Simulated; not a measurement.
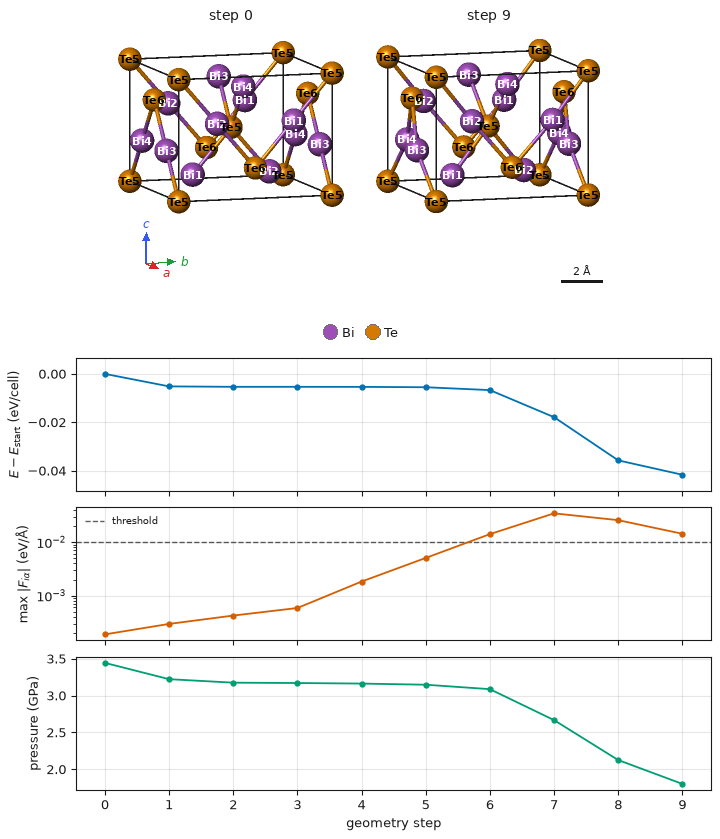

First and last geometry of a relaxation of crystalline Bi2Te (set up in I-42d), with the history of the run. The picture is a ball-and-stick view of the conventional cell (2 times the calculation's cell), seen slightly off an axis. Lengths and directions refer to the drawn axes.

Case: volume × 0.94, shape and atoms relaxed.

These are results of an electronic-structure code, DFT PBEsol, scalar-relativistic, plane waves, PAW, not measurements. Set-up: plane-wave cutoff 420 eV; k-point mesh 8 × 8 × 8; occupations gaussian; smearing width 0.1 eV; no spin polarisation; cell relaxed at fixed volume; force threshold 0.01 eV/Å; at most 30 steps.

Did the run converge, and what did it change?

The run was cut off at its time limit before it had confirmed the relaxation, so the last structure need not be the relaxed one. The energy falls by 41.6 meV per cell of the calculation in 9 geometry steps. The largest force component goes from 0.00019 to 0.014 eV/Å. The pressure goes from 3.44 to 1.80 GPa. The largest moves relative to the cell, 0.38 Å, are those of Bi1, Bi2, Bi3 and Bi4. Bi3 goes along −b. Te stays in place. The drawn cell changes at constant volume: a = b 7.958 → 7.887 Å (−0.9 %), c 6.090 → 6.201 Å (+1.8 %). Some distances before and after: Bi1–Te5 3.029 → 3.072 Å. Among the angles between lasting bonds that change: Te5–Bi1–Te6 180.0° → 165.9°. The space group (tolerance 0.01 Å) goes from I4_1/amd (No. 141) to I-42d (No. 122). Cost: 5 min on 1 thread of Intel(R) Xeon(R) 6975P-C (Granite Rapids), on a shared host, peak memory 0.79 GiB.

| step | E − E(0), meV/atom | largest force component, eV/Å | pressure, GPa |
| --- | --- | --- | --- |
| 0 | 0.00 | 0.0002 | 3.44 |
| 1 | -0.86 | 0.0003 | 3.22 |
| 2 | -0.89 | 0.0004 | 3.18 |
| 3 | -0.89 | 0.0006 | 3.17 |
| 4 | -0.89 | 0.0018 | 3.16 |
| 5 | -0.92 | 0.0051 | 3.15 |
| 6 | -1.12 | 0.0142 | 3.09 |
| 7 | -2.98 | 0.0347 | 2.67 |
| 8 | -5.95 | 0.0259 | 2.13 |
| 9 | -6.94 | 0.0144 | 1.80 |
